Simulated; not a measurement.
Y: several calculations on one system

## 1. A change

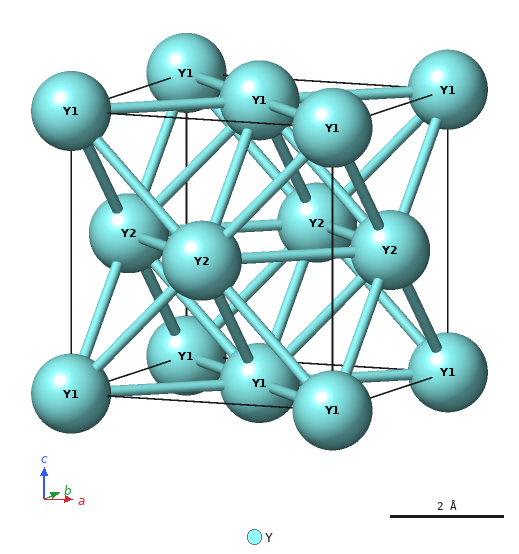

This is crystalline Y (set up in Fm-3m). A ball-and-stick model of the conventional cell (2 times the calculation's cell), seen slightly off an axis. Lengths and directions refer to the drawn axes.

Computed with DFT r2SCAN, scalar-relativistic, plane waves, PAW. (plane-wave cutoff 500 eV; k-point mesh 14 × 14 × 10; occupations gaussian; smearing width 0.1 eV; no spin polarisation)

The variant: Uniaxial strain along a, −2.0 %, is applied. The b and c axes and the atoms are relaxed.

**What does the calculation give for the changed structure?**

The energy rises by 2.0 meV per atom. Pressure: 0.0 GPa before, 0.3 GPa after. The principal stresses (compression positive) are 1.0 GPa along [1 1 0] and none across it. It is metallic before and after. The drawn cell changes as follows: a = b 5.101 → 5.041 Å (−1.2 %), c 5.101 → 5.176 Å (+1.5 %), γ 90.0° → 91.0°; the volume changes by −0.9 %. No atom moves by more than 0.005 Å relative to the cell. Near-neighbour distances before and after: Y–Y 3.607 → 3.535 to 3.613 Å. The space group (tolerance 0.01 Å) goes from Fm-3m (No. 225) to Immm (No. 71).

The changed structure in the same view:

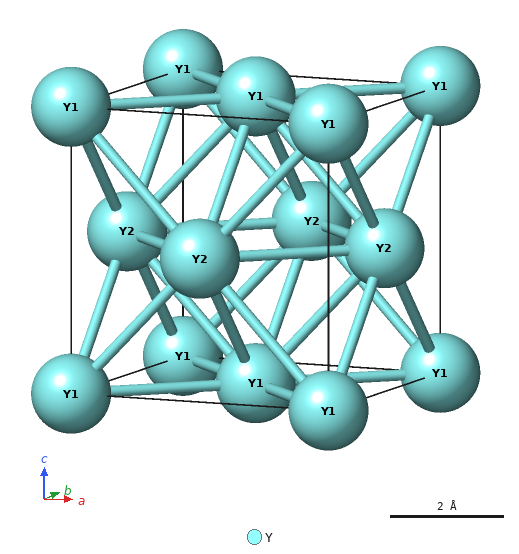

## 2. Scan

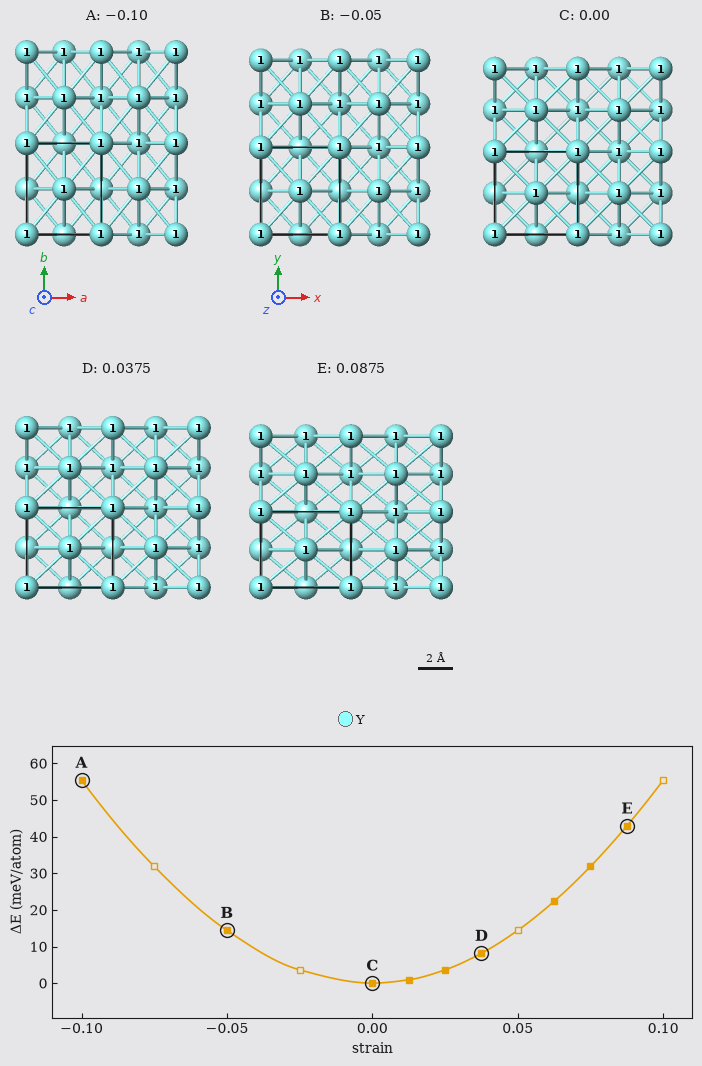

Crystalline Y (Fm-3m): the cell is strained along x and oppositely along y, with the atoms kept at their fractional coordinates. x, y and z are the Cartesian axes of the input. The lettered frames are marked on the plot. Hollow markers are points alike by symmetry, not computed again. Style: ball-and-stick. Shown: the conventional cell (4 times the calculation's cell), repeated 2 × 2 × 1 with one cell outlined, along the c axis. Lengths and directions refer to the drawn axes.

Computed with DFT PBEsol, scalar-relativistic, plane waves, PAW. Set-up: plane-wave cutoff 420 eV; k-point mesh 16 × 16 × 16; occupations gaussian; smearing width 0.15 eV; no spin polarisation. Energies (free energies at the smearing named) are counted from the cell as listed in its source, which wasn't relaxed.

Describe the profile.

Of the computed points the lowest is at the strain 0.00, 0.0 meV/atom. The end points stand at 55.4 meV/atom (−0.10) and 55.4 meV/atom (0.10). The curvature at zero strain, (1/V) d²E/dε², is about 61 GPa; it is C₁₁ + C₂₂ − 2C₁₂ with clamped ions. The distortion takes the space group from Fm-3m to Fmmm. At the strain −0.10 the cell of the drawing goes a 4.970 → 4.473 Å, b 4.970 → 5.467 Å.

## 3. Scan

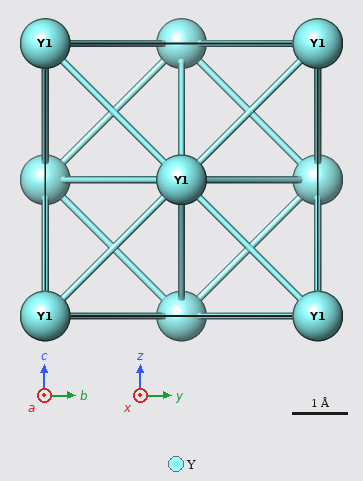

A crystal of Y (Fm-3m): the cell is strained in shear in the yz plane, with the atoms kept at their fractional coordinates. x, y and z are the Cartesian axes of the input. The picture shows the reference cell. A ball-and-stick model of the conventional cell (4 times the calculation's cell), seen along the a axis. Lengths and directions refer to the drawn axes.

Level of theory: DFT r2SCAN, scalar-relativistic, plane waves, PAW. Set-up: plane-wave cutoff 500 eV; k-point mesh 16 × 16 × 16; occupations gaussian; smearing width 0.15 eV; no spin polarisation. Energies (free energies at the smearing named) are counted from the cell as listed in its source, which wasn't relaxed.

```
CELL_PARAMETERS angstrom
0.00000 2.48500 2.48500
2.48500 0.00000 2.48500
2.48500 2.48500 0.00000
ATOMIC_POSITIONS crystal
Y 0.00000 0.00000 0.00000
```

Q: What energies does the calculation give (the strain: −0.040, −0.030, −0.020, −0.010, 0.000, 0.005, 0.010, 0.015, 0.020, 0.025, 0.030, 0.035, 0.040)?

A:
| engineering shear strain | energy change (meV/atom) |
| --- | --- |
| −0.040 | 5.33 |
| −0.030 | 2.99 |
| −0.020 | 1.33 |
| −0.010 | 0.33 |
| 0.000 | 0.00 |
| 0.005 | 0.08 |
| 0.010 | 0.33 |
| 0.015 | 0.75 |
| 0.020 | 1.33 |
| 0.025 | 2.08 |
| 0.030 | 2.99 |
| 0.035 | 4.08 |
| 0.040 | 5.33 |

Points that are alike by symmetry were computed once.

The lowest computed point lies at the strain 0.00 (0.00 meV/atom). The end points stand at 5.33 meV/atom (−0.04) and 5.33 meV/atom (0.04). The unrelaxed reference is under a pressure of 3.3 GPa. The distortion takes the space group from Fm-3m to Immm. At the strain −0.04 the cell of the drawing goes b 4.970 → 4.971 Å, c 4.970 → 4.971 Å, α 90.0° → 92.3°.

## 4. Energy map

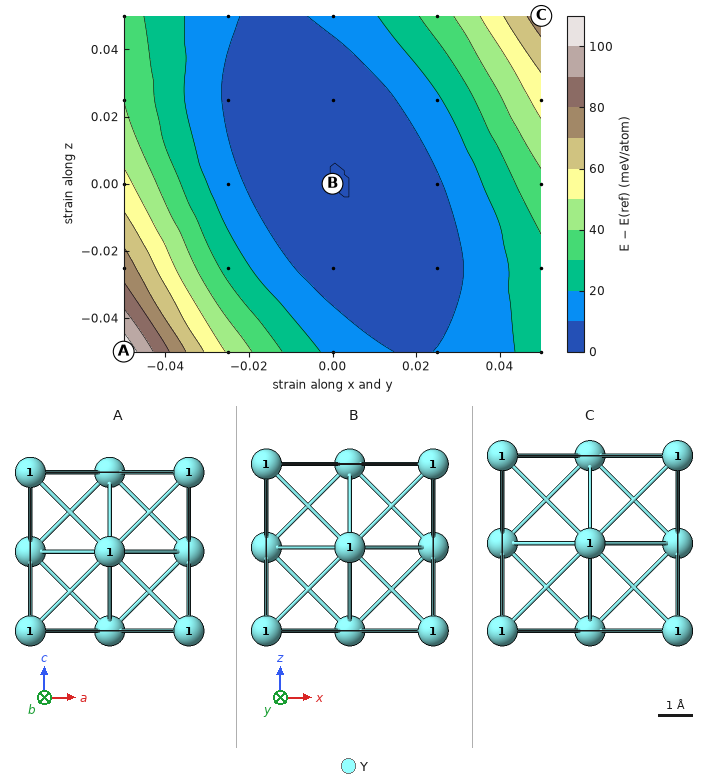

A scan of a crystal of Y (Fm-3m): the cell is strained equally along x and y and separately along z, with the atoms kept at their fractional coordinates. x, y and z are the Cartesian axes of the input. The map is interpolated between the computed points (dots). The lettered frames are marked on it. A ball-and-stick model of the conventional cell (4 times the calculation's cell), seen along the b axis. Lengths and directions refer to the drawn axes.

The calculation used DFT PBEsol, scalar-relativistic, plane waves, PAW. (plane-wave cutoff 420 eV; k-point mesh 16 × 16 × 16; occupations gaussian; smearing width 0.15 eV; no spin polarisation). Energies (free energies at the smearing named) are counted from the cell as listed in its source, which wasn't relaxed.

Q: Describe the energy landscape.

A: In pairs of (strain along x and y; strain along z): the lowest computed point lies at (0.000, 0.000) (0.0 meV/atom), the highest at (−0.050, −0.050) (107.7 meV/atom). The valley is tilted: raising the in-plane strain is made harder by raising the strain along z. Over the ranges scanned the energy rises more along the first axis, the in-plane strain. The pressure runs from −4.7 GPa at (0.050, 0.050) to 8.5 GPa at (−0.050, −0.050). The frames lie at A (−0.050, −0.050): 107.7 meV/atom, B (0.000, 0.000): 0.0 meV/atom, C (0.050, 0.050): 75.8 meV/atom.

## 5. Energy map

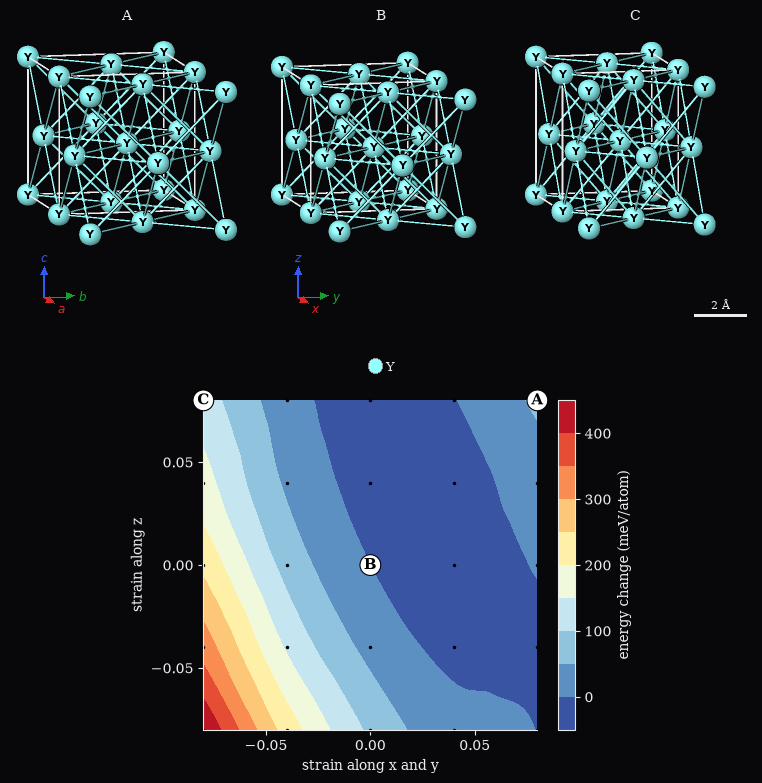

A scan of crystalline Y (Fm-3m): the cell is strained equally along x and y and separately along z, with the atoms kept at their fractional coordinates. x, y and z are the Cartesian axes of the input. The map is interpolated between the computed points (dots). The lettered frames are marked on it. Style: ball-and-stick. Shown: the conventional cell (4 times the calculation's cell), repeated 2 × 1 × 1 with one cell outlined, slightly off an axis. Lengths and directions refer to the drawn axes.

Level of theory: DFT r2SCAN, scalar-relativistic, plane waves, PAW. Set-up: plane-wave cutoff 500 eV; k-point mesh 16 × 16 × 16; occupations gaussian; smearing width 0.15 eV; no spin polarisation. Energies (free energies at the smearing named) are counted from the cell as listed in its source, which wasn't relaxed.

Q: Describe the energy landscape.

A: In pairs of (strain along x and y; strain along z): the lowest computed point lies at (0.040, 0.000) (−23 meV/atom), the highest at (−0.080, −0.080) (448 meV/atom). The valley is tilted: raising the in-plane strain is made harder by raising the strain along z. Over the ranges scanned the energy rises more along the first axis, the in-plane strain. The pressure runs from −4.5 GPa at (0.080, 0.080) to 20.4 GPa at (−0.080, −0.080). The frames lie at A (0.080, 0.080): 59 meV/atom, B (0.000, 0.000): 0 meV/atom, C (−0.080, 0.080): 123 meV/atom.

Wall time of the runs, where recorded: PBEsol single point (32 runs), 2.2 to 9.9 s each; r2SCAN single point (34 runs), 4.3 to 33 s each; r2SCAN cell relaxation (2 atoms), 5.5 min. They ran on one thread of Arm Neoverse V1 or Arm Neoverse V2. Launch command: `dft run input.yaml --threads 1 --pin off --max-ram 2560MiB --backend cpu --events-out ev --progress --plain --runs-dir out`. This isn't a like-for-like benchmark. The hosts were shared with other jobs. The program was a development build.
